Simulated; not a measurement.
## Single-point calculation of In2Ni3S2 (part 2 of 2)

The same run, continued: In2Ni3S2 (R-3m, 14 atoms in the cell); DFT PBE, scalar-relativistic, plane waves, PAW, spin-polarised; cutoff 420 eV, 6×6×4 k-mesh, Gaussian smearing of 0.05 eV, collinear spins. The structure derives from a Materials Project entry.

Geometry of the input (Å; fractional positions):
```
2.7177  -1.5691  -4.5459
-2.7177  -1.5691  -4.5459
0.0000  9.4143  0.0000
In -0.7500  -0.7500  -0.2500
In 0.0000  0.0000  0.0000
Ni 0.0000  -0.5000  0.0000
Ni -0.5000  0.0000  0.0000
Ni -0.2500  -0.2500  -0.2500
S  -1.0854  -1.0854  -0.3618
S  -0.4146  -0.4146  -0.1382
In -0.2500  -0.2500  0.2500
In 0.5000  0.5000  0.5000
Ni 0.5000  -0.0000  0.5000
Ni -0.0000  0.5000  0.5000
Ni 0.2500  0.2500  0.2500
S  -0.5854  -0.5854  0.1382
S  0.0854  0.0854  0.3618
```

### Output, continued
```
--- Per-component energies (eV) ---
  E_band       = -2235.988129
  E_kinetic    = 3106.619340
  E_local      = -33983.379329  (includes V_loc(G=0)·N_el)
  E_nonlocal   = 5417.187904
  E_hartree    = 14525.311515
  E_xc         = -1760.753030
  E_vxc        = -1406.249639  (∫ρ·V_xc dr)
  E_paw        = -28818.386993  (= ΣΔE_a)
  E_vpaw       = -4420.784001  (= ΣTr[D̂ρ^β])
  E_aug_tail   = 0.003216  (compensation charges beyond the density's cutoff)
  E_ewald      = -19530.330916
  E_smearing   = -0.009994  (= −TS)
  E_closure    = -0.000000  (closes the sum)
  Σ components = -61043.738287   (vs F -61043.738287, Δ=0.00e0)
--- Forces (eV/Å), atoms counted from 1 ---
  atom   1  In     0.00000000     0.00000000     0.00000000
  atom   2  In     0.00000000     0.00000000     0.00000000
  atom   3  Ni    -0.00000000     0.00000000    -0.00000000
  atom   4  Ni    -0.00000000     0.00000000     0.00000000
  atom   5  Ni     0.00000000     0.00000000     0.00000000
  atom   6  S      0.00000000    -0.00544352    -0.00045620
  atom   7  S      0.00000000     0.00544352     0.00045620
  atom   8  In     0.00000000     0.00000000     0.00000000
  atom   9  In     0.00000000     0.00000000     0.00000000
  atom  10  Ni    -0.00000000     0.00000000     0.00000000
  atom  11  Ni     0.00000000     0.00000000     0.00000000
  atom  12  Ni     0.00000000     0.00000000     0.00000000
  atom  13  S      0.00000000    -0.00544352    -0.00045620
  atom  14  S      0.00000000     0.00544352     0.00045620
  max |Σ_I F_I| component: 1.39e-17 eV/Å
--- Stress (GPa, compression-positive) ---
        0.069729       0.000000       0.000000
        0.000000       0.039018      -0.017404
        0.000000      -0.017404       0.074568
  P = ⅓ Tr σ = 0.0611 GPa (0.611 kbar)
--- Band table (eV; the first three rows and the last of 94) ---
  k-point 0 ↑: bands = ["-91.0270", "-91.0246", "-91.0245", "-91.0222", "-91.0211", "-91.0211", "-51.8020", "-51.7906", "-51.7835", "-51.7727", "-51.7706", "-51.7705", "-51.2917", "-51.2849", "-51.2791", "-51.2780", "-51.2737", "-51.2677", "-51.2655", "-51.2643", "-51.2546", "-51.2546", "-51.2532", "-51.2502", "-2.4629", "-2.4619", "-2.3799", "-2.3798", "-2.3670", "-2.3668", "-2.3648", "-2.3607", "-2.3168", "-2.3141", "-2.2998", "-2.2965", "-2.2834", "-2.2689", "-2.2366", "-2.2364", "-2.2364", "-2.2302", "-2.2235", "-2.1835", "-2.1833", "-1.5397", "-1.5228", "-0.9274", "5.2749", "5.3764", "5.6540", "6.3930", "6.5764", "6.5768", "6.6951", "7.1213", "7.2131", "7.2504", "7.6496", "8.1727", "8.2270", "8.5578", "8.6207", "8.6214", "9.2282", "9.5645", "9.5946", "9.5966", "9.6345", "9.6884", "10.0214", "10.1454", "10.1670", "10.2485", "10.2492", "10.4379", "10.4389", "10.5280", "10.5285", "10.7028", "10.7664", "10.7668", "10.7733", "10.7933", "10.8345", "10.9482", "11.0040", "11.0047", "11.0698", "11.5764", "11.9655", "11.9967", "11.9975", "12.0257", "12.7074", "12.7333", "13.0424", "13.1480", "14.1380", "14.9763", "15.2332", "16.0136", "16.0235", "16.0240", "16.5349", "17.0002", "17.0006", "17.3710", "19.0277", "19.1130", "19.1691", "19.4164", "20.4825", "20.7415"]
  k-point 1 ↑: bands = ["-91.0268", "-91.0255", "-91.0237", "-91.0224", "-91.0211", "-91.0211", "-51.8009", "-51.7936", "-51.7806", "-51.7737", "-51.7706", "-51.7705", "-51.2908", "-51.2858", "-51.2789", "-51.2770", "-51.2761", "-51.2699", "-51.2642", "-51.2600", "-51.2559", "-51.2549", "-51.2530", "-51.2509", "-2.4508", "-2.4326", "-2.3902", "-2.3769", "-2.3686", "-2.3635", "-2.3613", "-2.3608", "-2.3255", "-2.3248", "-2.2981", "-2.2783", "-2.2761", "-2.2690", "-2.2358", "-2.2334", "-2.2314", "-2.2203", "-2.2176", "-2.1885", "-2.1882", "-1.8364", "-1.2548", "-0.9568", "5.2662", "5.3506", "5.8228", "6.3758", "6.5305", "6.5960", "6.6064", "6.8886", "7.3835", "7.5611", "7.5822", "8.0193", "8.0849", "8.4381", "8.6128", "8.6501", "9.3094", "9.5793", "9.5852", "9.6058", "9.6551", "9.7766", "9.9663", "10.1586", "10.1676", "10.1980", "10.2563", "10.3040", "10.4121", "10.4351", "10.5087", "10.6821", "10.6957", "10.7846", "10.7959", "10.8006", "10.8084", "10.9836", "11.0294", "11.0888", "11.1907", "11.7140", "11.8524", "11.9915", "12.1529", "12.1797", "12.5981", "12.8709", "13.2571", "13.3805", "13.5298", "15.3546", "15.4462", "15.7573", "15.9774", "16.1190", "16.2817", "16.5900", "17.2498", "17.4846", "18.4948", "18.8238", "19.3940", "19.6863", "20.2467", "20.3981"]
  k-point 2 ↑: bands = ["-91.0263", "-91.0263", "-91.0229", "-91.0229", "-91.0211", "-91.0211", "-51.7979", "-51.7979", "-51.7765", "-51.7765", "-51.7705", "-51.7705", "-51.2883", "-51.2883", "-51.2782", "-51.2782", "-51.2741", "-51.2741", "-51.2594", "-51.2594", "-51.2564", "-51.2564", "-51.2524", "-51.2524", "-2.4232", "-2.4232", "-2.3869", "-2.3869", "-2.3702", "-2.3702", "-2.3452", "-2.3452", "-2.3448", "-2.3448", "-2.2860", "-2.2860", "-2.2665", "-2.2665", "-2.2340", "-2.2340", "-2.2025", "-2.2025", "-2.2017", "-2.2017", "-2.0983", "-2.0983", "-1.0593", "-1.0593", "5.2956", "5.2956", "6.1765", "6.1765", "6.4893", "6.4893", "6.7042", "6.7042", "7.5482", "7.5482", "7.8858", "7.8858", "8.0288", "8.0288", "8.6610", "8.6610", "9.4747", "9.4747", "9.6117", "9.6117", "9.7247", "9.7247", "9.9552", "9.9552", "10.2178", "10.2178", "10.2927", "10.2927", "10.3913", "10.3913", "10.6422", "10.6422", "10.6867", "10.6867", "10.7979", "10.7979", "10.9227", "10.9227", "11.0587", "11.0587", "11.5044", "11.5044", "11.8909", "11.8909", "12.3190", "12.3190", "12.7177", "12.7177", "13.2239", "13.2239", "14.5527", "14.5527", "15.8106", "15.8106", "15.8400", "15.8400", "16.2807", "16.2807", "17.8216", "17.8216", "17.9059", "17.9059", "19.8227", "19.8227", "20.7026", "20.7026"]
  k-point 46 ↓: bands = ["-91.0263", "-91.0263", "-91.0229", "-91.0229", "-91.0211", "-91.0211", "-51.7979", "-51.7979", "-51.7765", "-51.7765", "-51.7705", "-51.7705", "-51.2884", "-51.2884", "-51.2782", "-51.2782", "-51.2741", "-51.2741", "-51.2594", "-51.2594", "-51.2564", "-51.2564", "-51.2523", "-51.2523", "-2.4872", "-2.4872", "-2.3555", "-2.3555", "-2.3529", "-2.3529", "-2.3306", "-2.3306", "-2.3253", "-2.3253", "-2.3093", "-2.3093", "-2.2393", "-2.2393", "-2.2367", "-2.2367", "-2.2329", "-2.2329", "-2.2023", "-2.2023", "-1.7165", "-1.7165", "-1.2884", "-1.2884", "4.6562", "4.6562", "5.4471", "5.4471", "6.2663", "6.2663", "7.4756", "7.4756", "7.8340", "7.8340", "7.9363", "7.9363", "8.2382", "8.2382", "8.4541", "8.4541", "9.1024", "9.1024", "9.5138", "9.5138", "9.6420", "9.6420", "9.8285", "9.8285", "10.1139", "10.1139", "10.1758", "10.1758", "10.4622", "10.4622", "10.5946", "10.5946", "10.7594", "10.7594", "10.8767", "10.8767", "10.9715", "10.9715", "11.2178", "11.2178", "11.5077", "11.5077", "11.8230", "11.8230", "12.6718", "12.6718", "13.9933", "13.9933", "14.2950", "14.2950", "15.0068", "15.0068", "16.0375", "16.0375", "16.4162", "16.4162", "16.9630", "16.9630", "17.5933", "17.5933", "17.6129", "17.6129", "19.5696", "19.5696", "19.9005", "19.9005"]
--- Löwdin populations: 14 sites ---
  site symbol       q [e]    m [muB]
     0     In     13.2970    -0.0000
     1     In     13.2441    -0.0000
     2     Ni     17.4696     0.0000
     3     Ni     17.4696     0.0000
     4     Ni     17.4696     0.0000
     5      S      6.2215     0.0000
     6      S      6.2215     0.0000
     7     In     13.2970    -0.0000
     8     In     13.2441    -0.0000
     9     Ni     17.4696     0.0000
    10     Ni     17.4696     0.0000
    11     Ni     17.4696     0.0000
    12      S      6.2215     0.0000
    13      S      6.2215     0.0000
  spilling = 0.006601 (of n_electrons = 184.000000)
```

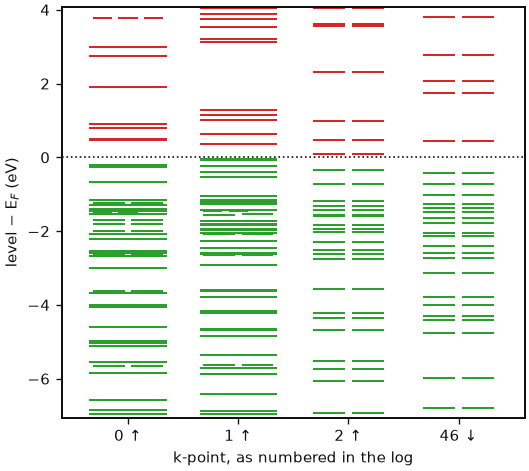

**Figure 1.** Kohn–Sham levels near the Fermi level (dotted) at the few k-points that the log prints; levels within 0.02 eV of each other stand side by side. The system is metallic on the full mesh.

### Results in brief

| quantity | value |
| --- | --- |
| outcome | converged |
| space group (tolerance 0.01 Å) | R-3m (166) |
| electrons treated | 184 |
| free energy | −61043.7383 eV |
| Fermi energy | 12.234 eV |
| gap on the k-point mesh | none (metallic) |
| net moment of the cell | 0.00 μB |
| integrated absolute moment | 0.00 μB |
| pressure | 0.06 GPa |
| largest force (length of the vector) | 0.005 eV/Å |
| wall time | 62 s (CPU time 4 min) |
| peak memory | 2.1 GiB |

### Notes

Warnings of the run: starting moments were lost or changed.

Hardware: 4 threads of Intel Xeon Platinum 8488C (Sapphire Rapids). The host was shared, and the program was a development build.
